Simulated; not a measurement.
System: Nb₂O₅, space group C2, 7 atoms in the primitive cell.

```cif
data_structure
_symmetry_space_group_name_H-M 'P 1'
_symmetry_Int_Tables_number 1
_cell_length_a 4.0562
_cell_length_b 4.0562
_cell_length_c 5.8451
_cell_angle_alpha 111.413
_cell_angle_beta 111.413
_cell_angle_gamma 80.705
_cell_volume 83.30
loop_
_atom_site_label
_atom_site_type_symbol
_atom_site_fract_x
_atom_site_fract_y
_atom_site_fract_z
_atom_site_occupancy
Nb1 Nb 0.15030 0.22909 0.29506 1
Nb2 Nb 0.77091 0.84970 0.70494 1
O1 O 0.36268 0.79107 0.35373 1
O2 O 0.76211 0.88408 0.03605 1
O3 O 0.11592 0.23789 0.96395 1
O4 O 0.20893 0.63732 0.64627 1
O5 O 0.71714 0.28286 0.50000 1
```

Level of theory: revPBE, built-in PAW, no spin polarisation, no spin-orbit coupling, 7×7×5 k mesh, 420 eV cutoff, Fermi-Dirac smearing of 0.05 eV.

What does the calculation give for the electronic structure? The path is X–Γ–Y|L–Γ–Z|N–Γ–M|R–Γ.

The bands leave a gap. The gap along this path is 1.92 eV and indirect, from the valence-band top at Γ to the conduction-band bottom at Y; the smallest direct gap is 2.44 eV, between N and Γ. The top valence level at Γ is a single band, not degenerate (spin aside). The top valence band spans 0.8 eV and the lowest conduction band 1.2 eV. The direct gaps are 2.97 eV at Γ and 3.21 eV at X.

The PAW data sets were made with another functional. LDA, GGA and most meta-GGA functionals understate gaps. The cell comes from a database of computed structures, and whether it is the stable form of this composition wasn't checked. In reduced coordinates of the cell that was run, X is (0, −0.5, 0.5), Y is (−0.5, 0, 0), L is (−0.5, −0.5, 0.5), Z is (0.5, 0, −0.5), N is (0.5, −0.5, 0), M is (0, 0, −0.5) and R is (0, −0.5, 0).

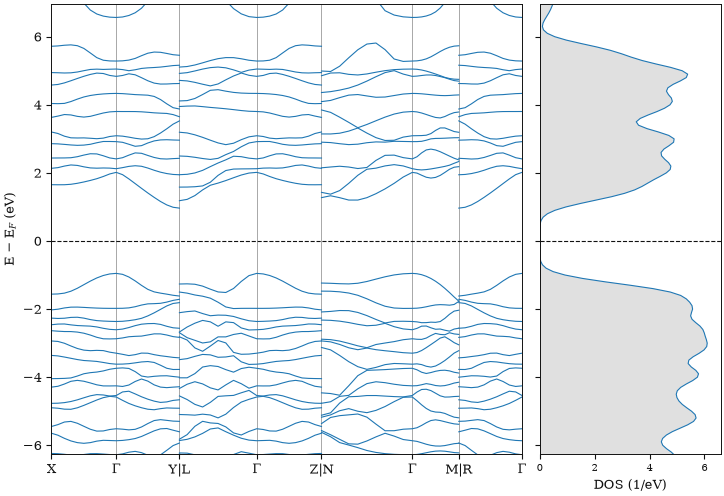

Band structure and density of states. Energies are counted from the Fermi level. The DOS curve is built from the levels of the k mesh with Gaussians 0.55 eV wide, which also blur the band edges; ripples of that width can come from the mesh.

Timing: the revPBE band structure behind this (7 atoms in its input) needed 13 s of wall time on 4 threads of Arm Neoverse V1, with a peak memory of 0.5 GiB. Command: `dft run input.yaml --threads 4 --pin off --max-ram 11264MiB --backend cpu --events-out ev --progress --plain --runs-dir out`. The host was shared, so the time is rough. The program was a development build.
